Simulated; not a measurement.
```xyz
16
Lattice="3.0359 0.0000 0.0005 -1.5179 2.6291 0.0000 12.1439 7.0113 20.4106" Properties=species:S:1:pos:R:3 pbc="T T T"
C     0.0007    1.7531    0.5059
Ti    1.5188    0.8769    1.7742
C     1.5186    2.6295    2.9907
Ti    3.0368    1.7533    4.2400
C     3.0367    3.5060    5.4722
Ti    4.5546    2.6296    6.7044
C     4.5546    4.3824    7.9535
Ti    6.0724    3.5059    9.1696
C     6.0726    5.2588   10.4377
Ta    7.5906    4.3824   11.7295
C     7.5905    6.1351   13.0450
Ta    9.1086    5.2589   14.3659
C     9.1086    7.0116   15.6767
Ta   10.6265    6.1352   16.9877
C    10.6267    7.8881   18.3086
Ta   12.1445    7.0116   19.6241
```

Computed pressure about 9 GPa in this cell; computed without spin polarisation.

Computed with DFT PBEsol, scalar-relativistic, plane waves, PAW.

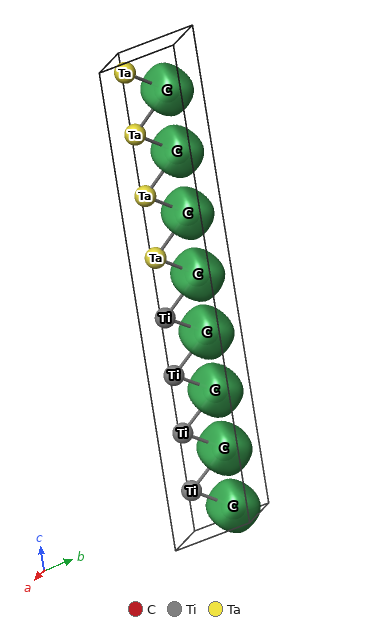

TaTiC$_{2}$ (interface cell). Isosurface of the electron localisation function at 0.65 (green), seen slightly off an axis. Only the valence region is drawn (cores and ρ < 0.01 e/Å³ removed). Sticks mark near contacts.

Core electrons are frozen (PAW), and the valence fields are smoothed inside the atomic spheres.

Question: Where are the electrons localised?

Answer: The surface consists of eight regions wrapped around C (the valence shell of each), counted in one cell of 16 atoms. Regions shared between cells count once. Profiles from the grid: Ti–C (2.13 Å): the ELF peaks at about 0.80 in the valence shell of C, 0.7 Å from its nucleus, and is about 0.30 at the midpoint. Ta–C (2.18 Å): the ELF peaks at about 0.75 in the valence shell of C, 0.7 Å from its nucleus, and is about 0.25 at the midpoint.

Question: Metal or insulator at this level of theory?

Answer: It has no gap at the Fermi level in this calculation.

Timing: the PBEsol cell relaxation behind this (16 atoms in its input) took 4.2 min of wall time on 2 threads of Intel Xeon Platinum 8259CL (Skylake/Cascade Lake), with a peak memory of 1.2 GiB. Launch command: `dft run input.yaml --threads 2 --pin off --max-ram 5120MiB --backend cpu --events-out ev --progress --plain --runs-dir out`. The host was shared, and the program was a development build.
